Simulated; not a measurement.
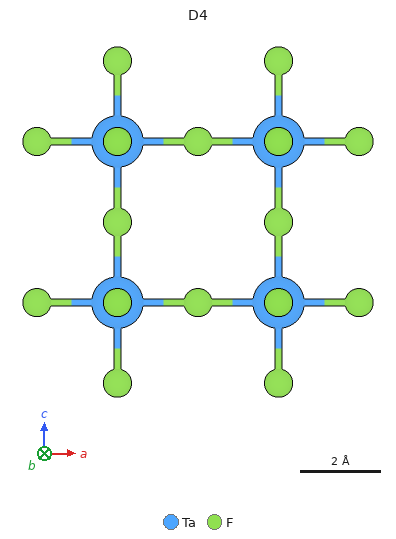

Solid TaF₃ (set up in Pm-3m), relaxed (cell and atoms) with several dispersion corrections. The picture shows the result with D4. The picture is a ball-and-stick view of the cell of the calculation, seen along the b axis.

Computed with an electronic-structure code: PBEsol, built-in PAW. Settings: plane-wave cutoff 420 eV; k-point mesh 7 × 7 × 7; occupations fermi-dirac; smearing width 0.05 eV; no spin polarisation; cell and atoms relaxed; force threshold 0.01 eV/Å.

```json
{"dispersion correction": "D4", "volume (Å³/atom)": "16.871", "a (Å)": "4.071"}
{"dispersion correction": "D3(BJ)-ATM", "volume (Å³/atom)": "16.813", "a (Å)": "4.067"}
{"dispersion correction": "none", "volume (Å³/atom)": "?", "a (Å)": "?"}
{"dispersion correction": "D3(BJ)", "volume (Å³/atom)": "16.800", "a (Å)": "4.066"}
```

Question: Estimate the missing row from the others, and compare with the calculation.

Answer: With none the volume is the largest of the series, above D4 (16.871). The calculation gives 16.939 Å³/atom (a = 4.077 Å). In order of volume: D3(BJ) < D3(BJ)-ATM < D4 < none; the spread is 0.8 %.

Time and hardware: 4 timed runs behind this (inputs of 4 atoms) took 10 to 11 s of wall time each, on 2 threads of Arm Neoverse V1. Of these: PBEsol cell relaxation, 10 s; PBEsol+D3(BJ) cell relaxation, 10 s; PBEsol+D4 cell relaxation, 11 s. The times give a sense of scale, and aren't a controlled comparison. The hosts were shared with other jobs. The program was a development build.
